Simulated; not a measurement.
Single-point calculation, with input and output: LiTi2O4 (part 2 of 2)

Continued. System: LiTi2O4 (14 atoms in the cell). Method: DFT r2SCAN, scalar-relativistic, plane waves, PAW, spin-polarised; cutoff 500 eV, 8×8×8 k-mesh, Gaussian smearing of 0.05 eV, collinear spins. The structure derives from an entry of the Crystallography Open Database.

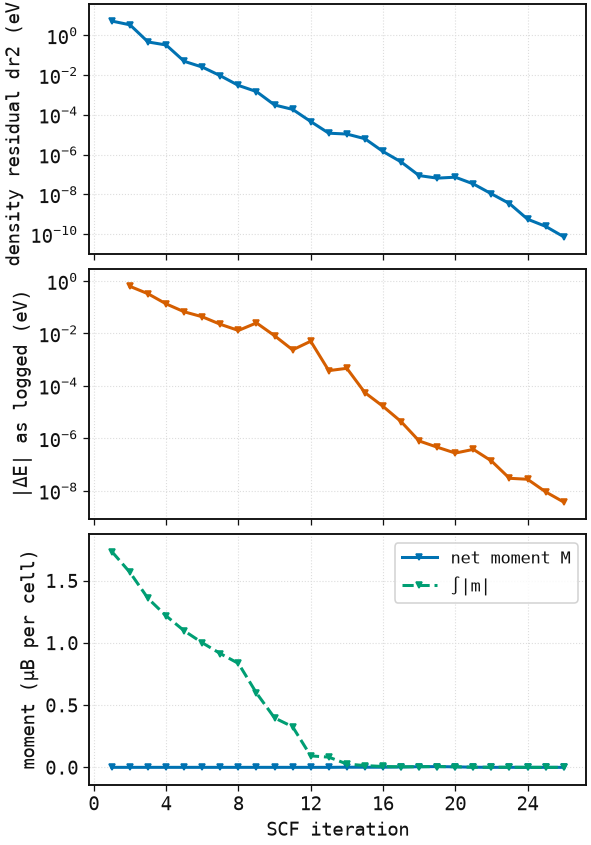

Fig. 1: Convergence of the self-consistent field: density residual dr2, size of the energy change and magnetic moment against the SCF iteration. The residual falls almost steadily, with no more than small rises. The net moment stays at 0.0 μB per cell, and ∫|m| falls to zero.

```
this state was not tested for a lower state beside it, because the mixer in use, unlike msr1, does not test its closes by its own steps (another_mixer; see scf.mixing.algorithm and scf.lower_state_search)
SCF converged after 26 iterations
Magnetization: 0.0000 μB (51.0000 up, 51.0000 down)
Absolute magnetization: 0.0002 μB (∫|ρ↑−ρ↓|, with the PAW one-centre terms)
Spin contamination: 0.0000 ħ² per cell (⟨S²⟩ above its minimum at these occupations)
Per-site moments (μB) at R_I (Å): [(-4.251342988748849e-10, 0.8233678765003172), (-4.251345892713421e-10, 0.8233678765003176), (-1.1575075427254974e-5, 0.8240697343735034), (-1.1575075427093997e-5, 0.8240697343735036), (1.2381498563556325e-5, 0.8240697342827495), (1.2381498563412447e-5, 0.8240697342827495), (-5.679915645953857e-7, 0.8233678765003176), (-5.679915644917139e-7, 0.8233678765003172), (5.904941702611647e-7, 0.8233678766001756), (5.904941702768826e-7, 0.823367876600176), (-5.679915645967987e-7, 0.8233678765003176), (-5.679915646166223e-7, 0.8233678765003176), (5.904941704316321e-7, 0.8233678766001756), (5.904941703472209e-7, 0.823367876600176)]
Free energy (F): -14999.083386 eV
Harris-Foulkes:  -14999.083386 eV  (|F-HF|=7.77e-10)
Internal energy: -14999.073752 eV  (E = F + TS)
E sigma→0 (E₀):  -14999.078569 eV
Entropy (-TS):   -0.009635 eV (-0.688 meV/atom)
Fermi energy:    10.476909 eV
--- Per-component energies (eV) ---
  E_band       = -1103.104991
  E_kinetic    = 2555.822868
  E_local      = -7773.065763  (includes V_loc(G=0)·N_el)
  E_nonlocal   = 327.131002
  E_hartree    = 3075.174903
  E_xc         = -989.368391
  E_vxc        = -1420.796304  (∫ρ·V_xc dr)
  E_paw        = -5543.854098  (= ΣΔE_a)
  E_vpaw       = -1036.356018  (= ΣTr[D̂ρ^β])
  E_aug_tail   = 0.008661  (compensation charges beyond the density's cutoff)
  E_vtau       = 93.800243  (kinetic-family band-sum trace: ∫τ·v_τ [+ j·A + Jᵃ·Aᵃ] dr)
  E_ewald      = -6649.653577
  E_core_change = -1.269356  (= ΣΔE_core)
  E_smearing   = -0.009635  (= −TS)
  E_closure    = -0.000000  (closes the sum)
  Σ components = -14999.083386   (vs F -14999.083386, Δ=0.00e0)
--- Forces (eV/Å), atoms counted from 1 ---
  atom   1  Li    -0.00000002     0.00000000    -0.00000000
  atom   2  Li     0.00000002    -0.00000000     0.00000000
  atom   3  Ti     0.00000000    -0.00000000     0.00000000
  atom   4  Ti     0.00000000     0.00000000     0.00000000
  atom   5  Ti     0.00000000     0.00000000    -0.00000000
  atom   6  Ti     0.00000000    -0.00000000    -0.00000000
  atom   7  O      0.01568131     0.01568028     0.01568028
  atom   8  O     -0.01568131     0.01568028     0.01568028
  atom   9  O     -0.01568132    -0.01568026     0.01568026
  atom  10  O      0.01568132    -0.01568026     0.01568026
  atom  11  O      0.01568131    -0.01568028    -0.01568028
  atom  12  O     -0.01568131    -0.01568028    -0.01568028
  atom  13  O     -0.01568132     0.01568026    -0.01568026
  atom  14  O      0.01568132     0.01568026    -0.01568026
  max |Σ_I F_I| component: 1.04e-17 eV/Å
--- Stress (GPa, compression-positive) ---
       -0.239666      -0.000000       0.000000
        0.000000      -0.239659      -0.000000
        0.000000      -0.000000      -0.239659
  P = ⅓ Tr σ = -0.2397 GPa (-2.397 kbar)
--- Band table (eV; the first three rows and the last of 190) ---
  k-point 0 ↑: bands = ["-50.7470", "-50.6683", "-50.6682", "-50.6682", "-36.6196", "-36.6181", "-26.6363", "-26.1701", "-26.1701", "-26.1701", "-25.8617", "-25.8617", "-25.7923", "-25.7923", "-25.7923", "-25.6816", "-25.6816", "-25.6816", "-11.5229", "-10.6515", "-10.6515", "-10.6515", "-10.0041", "-9.9317", "-9.9317", "-9.9317", "1.7800", "2.4700", "2.4700", "2.4700", "3.6039", "3.6039", "3.8607", "3.9683", "3.9683", "4.3801", "4.3801", "4.3801", "4.9977", "4.9978", "4.9978", "5.4896", "5.4896", "5.4897", "5.9206", "5.9206", "5.9206", "6.5735", "6.5735", "6.5735", "9.6472", "9.6473", "11.0279", "11.0279", "11.0280", "11.1006", "11.9083", "11.9084", "11.9084", "11.9239", "11.9239", "11.9239", "14.2702", "14.2702", "14.2702", "14.3098", "14.3098"]
  k-point 1 ↑: bands = ["-50.7448", "-50.6705", "-50.6683", "-50.6682", "-36.6195", "-36.6182", "-26.6196", "-26.1704", "-26.1623", "-26.1623", "-25.8605", "-25.8605", "-25.8113", "-25.7937", "-25.7937", "-25.6900", "-25.6900", "-25.6816", "-11.4814", "-10.6490", "-10.6294", "-10.6294", "-10.0411", "-9.9545", "-9.9545", "-9.9451", "1.8531", "2.5414", "2.5414", "2.5782", "3.6043", "3.6043", "3.8362", "3.9040", "3.9040", "4.3471", "4.3586", "4.3586", "4.9516", "5.0440", "5.0441", "5.4314", "5.4663", "5.4663", "5.8722", "5.8722", "5.9679", "6.3823", "6.5559", "6.5559", "9.7547", "9.7548", "11.0506", "11.0507", "11.0582", "11.1194", "11.8624", "11.8625", "11.9080", "11.9135", "11.9161", "11.9161", "14.2270", "14.2270", "14.2510", "14.2608", "14.2608"]
  k-point 2 ↑: bands = ["-50.7388", "-50.6766", "-50.6683", "-50.6682", "-36.6194", "-36.6183", "-26.5756", "-26.1715", "-26.1422", "-26.1422", "-25.8603", "-25.8563", "-25.8563", "-25.7991", "-25.7991", "-25.7108", "-25.7108", "-25.6816", "-11.3691", "-10.6384", "-10.5687", "-10.5687", "-10.1694", "-10.0168", "-10.0168", "-9.9548", "2.0533", "2.7398", "2.7398", "2.8881", "3.6026", "3.6026", "3.7384", "3.7672", "3.7672", "4.2740", "4.3185", "4.3185", "4.8461", "5.0167", "5.0167", "5.2862", "5.4193", "5.4193", "5.8380", "5.8380", "5.9065", "6.0761", "6.5220", "6.5220", "10.0121", "10.0122", "11.0999", "11.1114", "11.1114", "11.1865", "11.7249", "11.7250", "11.8829", "11.9070", "11.9092", "11.9092", "14.1189", "14.1189", "14.1298", "14.1298", "14.2041"]
  k-point 94 ↓: bands = ["-50.7078", "-50.7078", "-50.6683", "-50.6683", "-36.6189", "-36.6189", "-26.3482", "-26.3482", "-26.0516", "-26.0516", "-25.9193", "-25.9193", "-25.8416", "-25.8416", "-25.7702", "-25.7702", "-25.7333", "-25.7333", "-10.8267", "-10.8267", "-10.3973", "-10.3973", "-10.2766", "-10.2766", "-10.1709", "-10.1709", "2.9522", "2.9522", "3.1929", "3.1929", "3.6719", "3.6719", "3.7707", "3.7707", "3.8588", "3.8588", "4.3393", "4.3393", "4.5588", "4.5588", "4.7604", "4.7604", "5.4439", "5.4439", "5.6487", "5.6487", "5.9915", "5.9915", "6.0047", "6.0047", "10.8955", "10.8955", "10.9574", "10.9574", "11.3633", "11.3633", "11.4570", "11.4570", "11.8625", "11.8625", "11.9130", "11.9130", "13.4314", "13.4314", "13.7405", "13.7405", "14.1701"]
--- Löwdin populations: 14 sites ---
  site symbol       q [e]    m [muB]
     0     Li      2.2647     0.0000
     1     Li      2.2647     0.0000
     2     Ti     10.7081    -0.0000
     3     Ti     10.7081    -0.0000
     4     Ti     10.7081     0.0000
     5     Ti     10.7081     0.0000
     6      O      6.7780    -0.0000
     7      O      6.7780    -0.0000
     8      O      6.7780     0.0000
     9      O      6.7780     0.0000
    10      O      6.7780    -0.0000
    11      O      6.7780    -0.0000
    12      O      6.7780     0.0000
    13      O      6.7780     0.0000
  spilling = 0.004057 (of n_electrons = 102.000000)
```

File populations.tsv:
```
# site	symbol	l	j	q_up	q_dn
# orbitals = lowdin
# n_electrons = 102.000000
# spilling = 0.004057
0	Li	0_1S	-	0.987452	0.987452
0	Li	0_2S	-	0.144878	0.144878
1	Li	0_1S	-	0.987452	0.987452
1	Li	0_2S	-	0.144878	0.144878
2	Ti	0_3S	-	0.955078	0.955078
2	Ti	0_4S	-	0.217381	0.217381
2	Ti	1_3P	-	2.995153	2.995153
2	Ti	2_3D	-	1.186453	1.186469
3	Ti	0_3S	-	0.955078	0.955078
3	Ti	0_4S	-	0.217381	0.217381
3	Ti	1_3P	-	2.995153	2.995153
3	Ti	2_3D	-	1.186453	1.186469
4	Ti	0_3S	-	0.955078	0.955078
4	Ti	0_4S	-	0.217381	0.217381
4	Ti	1_3P	-	2.995153	2.995153
4	Ti	2_3D	-	1.186469	1.186452
5	Ti	0_3S	-	0.955078	0.955078
5	Ti	0_4S	-	0.217381	0.217381
5	Ti	1_3P	-	2.995153	2.995153
5	Ti	2_3D	-	1.186469	1.186452
6	O	0_2S	-	0.883426	0.883426
6	O	1_2P	-	2.505594	2.505595
7	O	0_2S	-	0.883426	0.883426
7	O	1_2P	-	2.505594	2.505595
8	O	0_2S	-	0.883426	0.883426
8	O	1_2P	-	2.505595	2.505594
9	O	0_2S	-	0.883426	0.883426
9	O	1_2P	-	2.505595	2.505594
10	O	0_2S	-	0.883426	0.883426
10	O	1_2P	-	2.505594	2.505595
11	O	0_2S	-	0.883426	0.883426
11	O	1_2P	-	2.505594	2.505595
12	O	0_2S	-	0.883426	0.883426
12	O	1_2P	-	2.505595	2.505594
13	O	0_2S	-	0.883426	0.883426
13	O	1_2P	-	2.505595	2.505594
```

This output came from the following input.

The input:
```yaml
crystal:
  lattice:
    - [0.0, 4.1929615205, 4.1929615205]
    - [4.1929615205, 0.0, 4.1929615205]
    - [4.1929615205, 4.1929615205, 0.0]
  atoms:
    - { symbol: Li, position: [0.0, 0.0, 0.0] }
    - { symbol: Li, position: [0.25, 0.25, 0.25] }
    - { symbol: Ti, position: [0.625, 0.625, 0.625], spin: 1.0 }
    - { symbol: Ti, position: [0.125, 0.625, 0.625], spin: 1.0 }
    - { symbol: Ti, position: [0.625, 0.625, 0.125], spin: -1.0 }
    - { symbol: Ti, position: [0.625, 0.125, 0.625], spin: -1.0 }
    - { symbol: O, position: [0.3874226966, 0.3874226966, 0.3874226966] }
    - { symbol: O, position: [0.4122680899, 0.8625773034, 0.8625773034] }
    - { symbol: O, position: [0.3874226966, 0.3874226966, 0.8377319101] }
    - { symbol: O, position: [0.8625773034, 0.4122680899, 0.8625773034] }
    - { symbol: O, position: [0.8377319101, 0.3874226966, 0.3874226966] }
    - { symbol: O, position: [0.8625773034, 0.8625773034, 0.8625773034] }
    - { symbol: O, position: [0.3874226966, 0.8377319101, 0.3874226966] }
    - { symbol: O, position: [0.8625773034, 0.8625773034, 0.4122680899] }
basis:
  ecutwfc: 500
  ecutrho_ratio: 4
kpoints:
  mp_grid: { grid: [8, 8, 8] }
hamiltonian:
  xc: r2scan
scf:
  occupations: { method: gaussian, width: 0.05 }
  lower_state_search: "off"
output:
  forces: true
  stress: true
  eigenvalues: true
  populations: true
magnetization:
  spin_polarized: true
```

Launched with:
```bash
dft run input.yaml --threads 4 --pin off --max-ram 10240MiB --backend cpu --events-out ev --progress --plain --runs-dir out
```

Results in brief:

```json
{"quantity": "outcome", "value": "converged"}
{"quantity": "space group (tolerance 0.01 Å)", "value": "Fd-3m (227)"}
{"quantity": "electrons treated", "value": "102"}
{"quantity": "free energy", "value": "−14999.0834 eV"}
{"quantity": "Fermi energy", "value": "10.477 eV"}
{"quantity": "gap on the k-point mesh", "value": "none (metallic)"}
{"quantity": "net moment of the cell", "value": "0.00 μB"}
{"quantity": "integrated absolute moment", "value": "0.00 μB"}
{"quantity": "pressure", "value": "−0.24 GPa"}
{"quantity": "largest force (length of the vector)", "value": "0.027 eV/Å"}
{"quantity": "hardware", "value": "4 threads of Intel Xeon (Granite Rapids), 64 GiB of memory available, shared host"}
{"quantity": "wall time", "value": "2.3 min (CPU time 8.4 min)"}
{"quantity": "peak memory", "value": "2.1 GiB"}
```

Notes:

Warnings of the run: starting moments were lost or changed; no lower state was ruled out.
